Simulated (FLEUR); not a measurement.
# Energy of Mg along an even scaling of the cell

System: Mg (1 atom in the cell).
Method: Kohn-Sham DFT of a periodic cell, PBE, all-electron, no spin polarisation (FLEUR MaX-R8.1 (later development tree)).

The 7 runs differ only in the geometry, by an even scaling of the cell at fixed fractional positions. The structure derives from a Materials Project entry.

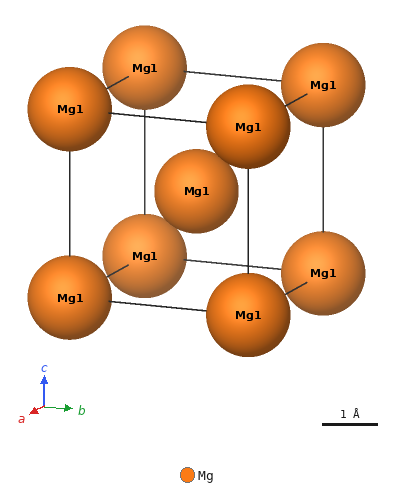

Figure 1. The structure of run 4 (spheres-only view of the cell 2 times as large as that of the calculation, set on its symmetry axes, seen slightly off an axis; atoms are numbered from 1 in the order of the input).

### Input of run 4
```
<?xml version="1.0" encoding="UTF-8" standalone="no"?>
<fleurInput fleurInputVersion="0.39">
   <comment>
      Mg                                                                                                  
   </comment>
   <calculationSetup>
      <cutoffs Kmax="3.8" Gmax="11.8" GmaxXC="11.8" numbands="0"/>
      <scfLoop itmax="60" minDistance="0.00001" maxIterBroyd="15" imix="Anderson" alpha="0.05" precondParam="0.0" spinf="2.0" sdNocoIR="T"/>
      <coreElectrons ctail="T" frcor="F" kcrel="0" coretail_lmax="0"/>
      <xcFunctional name="pbe" relativisticCorrections="F"/>
      <magnetism jspins="1"/>
      <soc l_soc="F" theta="0.0" phi="0.0" spav="F"/>
      <expertModes spex="0" secvar="F"/>
      <geometryOptimization l_f="T" forcealpha="1.0" forcemix="BFGS" epsdisp="0.0005" epsforce="0.0002"/>
      <ldaU l_linMix="F" mixParam="0.05" spinf="1.0"/>
   </calculationSetup>
   <cell>
      <bzIntegration valenceElectrons="10.0" mode="hist" fermiSmearingEnergy="0.00183747">
         <kPointListSelection listName="default-1"/>
         <!-- k-points included here -->
         <xi:include xmlns:xi="http://www.w3.org/2001/XInclude" href="kpts.xml"> </xi:include>
      </bzIntegration>
      <!-- symmetry operations included here -->
      <xi:include xmlns:xi="http://www.w3.org/2001/XInclude" href="sym.xml"> </xi:include>
      <bulkLattice scale="1.0">
         <bravaisMatrix>
            <row-1>   -3.3500393821773602     3.3500393821773602     3.3500393821773602</row-1>
            <row-2>    3.3500393821773602    -3.3500393821773602     3.3500393821773602</row-2>
            <row-3>    3.3500393821773602     3.3500393821773602    -3.3500393821773602</row-3>
         </bravaisMatrix>
      </bulkLattice>
   </cell>
   <atomSpecies>
      <species name="Magnesium (Mg)" element="Mg" atomicNumber="12">
         <mtSphere radius="2.63" gridPoints="879" logIncrement="0.013"/>
         <atomicCutoffs lmax="11" lnonsphr="8"/>
         <electronConfig flipSpins="F">
            <coreConfig>(1s1/2)</coreConfig>
            <valenceConfig>(2s1/2) (2p1/2) (2p3/2) (3s1/2)</valenceConfig>
         </electronConfig>
         <energyParameters s="3" p="2" d="3" f="4"/>
         <lo type="SCLO" l="0" n="2" eDeriv="0"/>
         <lo type="HELO" l="1" n="3" eDeriv="0"/>
         <lo type="HELO" l="1" n="3" eDeriv="1"/>
         <lo type="SCLO" l="2" n="3" eDeriv="2"/>
         <lo type="SCLO" l="3" n="4" eDeriv="2"/>
      </species>
   </atomSpecies>
   <atomGroups>
      <atomGroup species="Magnesium (Mg)">
         <relPos label="                   1">.0000000000 .0000000000 .0000000000</relPos>
         <force calculate="T" relaxXYZ="TTT"/>
      </atomGroup>
   </atomGroups>
   <output dos="F" band="F" slice="F">
      <checks vchk="F" cdinf="F"/>
      <bandDOS minEnergy="-.5*Htr" maxEnergy="0.5*Htr" sigma="0.015" storeEVData="T"/>
      <vacuumDOS vacdos="F" integ="F" star="F" nstars="0" locx1="0.0" locy1="0.0" locx2="0.0" locy2="0.0" nstm="0" tworkf="0.0"/>
      <unfoldingBand unfoldBand="F" supercellX="1" supercellY="1" supercellZ="1"/>
      <plotting iplot="0" polar="F">
         <plot TwoD="T" vec1="  1.0  0.0  0.0" vec2="  0.0  1.0  0.0" vec3="  0.0  0.0  1.0" zero="  0.0  0.0  0.0" file="plot"/>
      </plotting>
      <chargeDensitySlicing numkpt="0" minEigenval="0.0" maxEigenval="0.0" nnne="0" pallst="F"/>
      <specialOutput eonly="F"/>
      <moessbauerParams electricFieldGradient="T" isomerShift="T" coreHyperfine="T" valenceHyperfine="T"/>
      <magneticCircularDichroism mcd="F" energyLo="-10.0" energyUp="0.0"/>
   </output>
  <!-- We include the file relax.xml here to enable relaxations (see documentation) -->
  <xi:include xmlns:xi="http://www.w3.org/2001/XInclude" href="relax.xml"> <xi:fallback/> </xi:include>
</fleurInput>
```

Command:
```bash
inpgen -f crystal.txt -profile fastHighL; fleur_MPI
```

Run 5 has the same physical settings and fractional positions; its lattice vectors (Å) are:
```
  -1.784505    1.784505    1.784505
   1.784505   -1.784505    1.784505
   1.784505    1.784505   -1.784505
```

### Results, with one run withheld

| run | volume per atom (Å³) | free energy per atom, from the lowest run given (meV) |
| --- | --- | --- |
| 1 | 20.948 | 19.65 |
| 2 | 21.394 | 10.83 |
| 3 | 21.839 | 4.68 |
| 4 | 22.285 | 0.98 |
| 5 | 22.731 | ? |
| 6 | 23.176 | 0.00 |
| 7 | 23.622 | 2.32 |

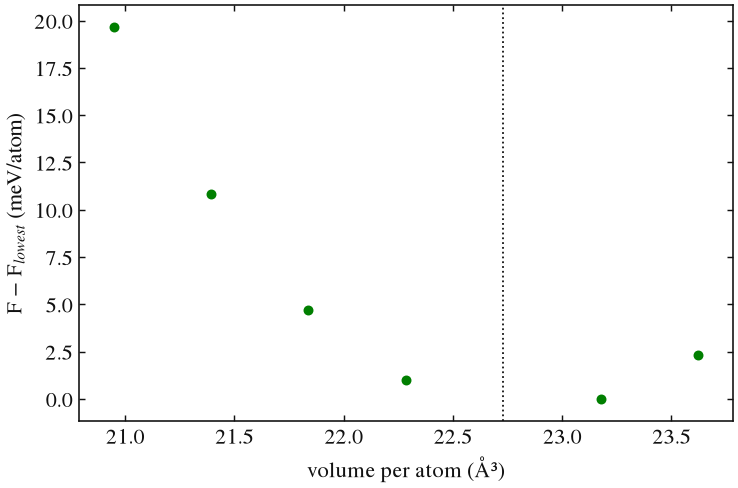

Figure 2. Free energy per atom of the runs given; the dotted line marks run 5.

Estimate the energy of run 5 from the others.

A cubic polynomial in V^(−2/3) (the Birch–Murnaghan form), fitted to the 6 runs given, misses them by at most 0.01 meV per atom. With x = V^(−2/3) − 0.12668 Å⁻², it reads F = 1.6554 + 1823.9 x + 3.742e+05 x² − 32795 x³ (meV per atom). At run 5 it gives −0.51 meV per atom, and the run itself gives −0.51. The fit has its minimum at 22.834 Å³ per atom, where V d²F/dV² gives 36 GPa: the bulk modulus at this level, since symmetry fixes the shape and the positions.

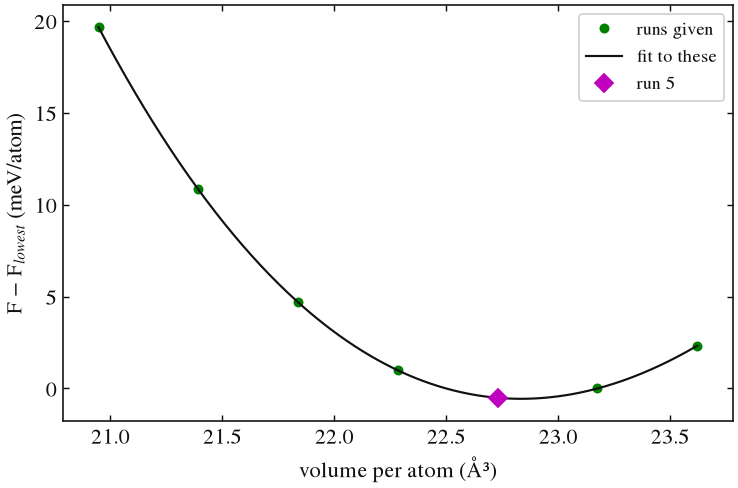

Figure 3. The fit and the withheld run.

### Output (run 5)
```
Welcome to FLEUR        (www.flapw.de)
      MaX-Release 8.1          (www.max-centre.eu)

 ========== k-point set info ==========
 Selected k-point list: default-1
 k-point list type: mesh
 11 x 11 x 11
 Number of k points: 56

 ------------Calculation Setup---------------------------
 Number of MPI-tasks      :            1
 Number of PE/node        :            1
 Number of OMP-threads    :            1
 Most efficient MPI parallelization for:
           1           2           4           7           8          14          28          56
 Additional eigenvalue parallelization possible
 Number of basis functions:          183
 Approximate size of matrices (H+S) per k-point:         0.000 GB
 --------------------------------------------------------

 Iteration:     1   Distance:       2.66125900 me/bohr^3

 Iteration:     2   Distance:       2.52652739 me/bohr^3

 Iteration:     3   Distance:       0.59542037 me/bohr^3

 Iteration:     4   Distance:       0.18147592 me/bohr^3

 Iteration:     5   Distance:       0.06901476 me/bohr^3

 Iteration:     6   Distance:       0.00738258 me/bohr^3

 Iteration:     7   Distance:       0.00846766 me/bohr^3

 Iteration:     8   Distance:       0.00014922 me/bohr^3

 Iteration:     9   Distance:       0.00012459 me/bohr^3

 Iteration:    10   Distance:       0.00000890 me/bohr^3

 ********************************************************************
 Run finished successfully
 Stop message:
   all done
 ********************************************************************
```

Wall time of the runs: PBE equation of state (6 runs), 8.4 to 9.2 s each; PBE single point, 15 s. They ran on one thread of Arm Neoverse V1. This isn't a like-for-like benchmark. The hosts were shared with other jobs.
